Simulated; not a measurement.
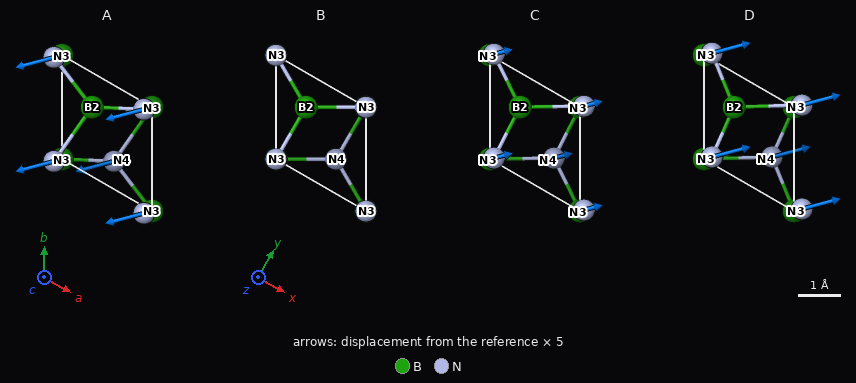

Crystalline BN (P-6m2): the whole N sublattice is shifted rigidly, along Cartesian [1 1 0], all else fixed. A ball-and-stick model of the cell of the calculation, repeated 1 × 1 × 1 with one cell outlined, seen along the c axis. Blue arrows: displacements from the reference.

Theory: DFT PBE+D3(BJ), scalar-relativistic, plane waves, PAW. Set-up: plane-wave cutoff 420 eV; k-point mesh 12 × 12 × 4; occupations gaussian; smearing width 0.05 eV; no spin polarisation. Energies (free energies at the smearing named) are counted from the cell as listed in its source, which wasn't relaxed.

Order these geometries by energy, lowest first.

Answer. Lowest first: B (the displacement 0.00 Å, 0 meV/cell), C (the displacement 0.10 Å, 378 meV/cell), D (the displacement 0.20 Å, 1399 meV/cell), A (the displacement −0.20 Å, 1913 meV/cell). Over the whole scan: the lowest computed point lies at the displacement 0.00 Å (0 meV/cell). The end points stand at 1913 meV/cell (−0.20 Å) and 1399 meV/cell (0.20 Å). A fit over the points gives a curvature at zero of about 82 eV/Å² per cell. The well is lopsided: at ±0.200 Å the energy is 1.4 times higher on the negative side. At the highest point the shortest interatomic distance is 1.26 Å, against 1.45 Å in the reference. The distortion takes the space group from P-6m2 to Pm.

Timing: 10 of the runs behind this (PBE+D3(BJ) single point; inputs of 4 atoms) needed 1.2 to 4.6 s of wall time each (median 3.9 s), on one thread (processor not recorded). The program was a development build.
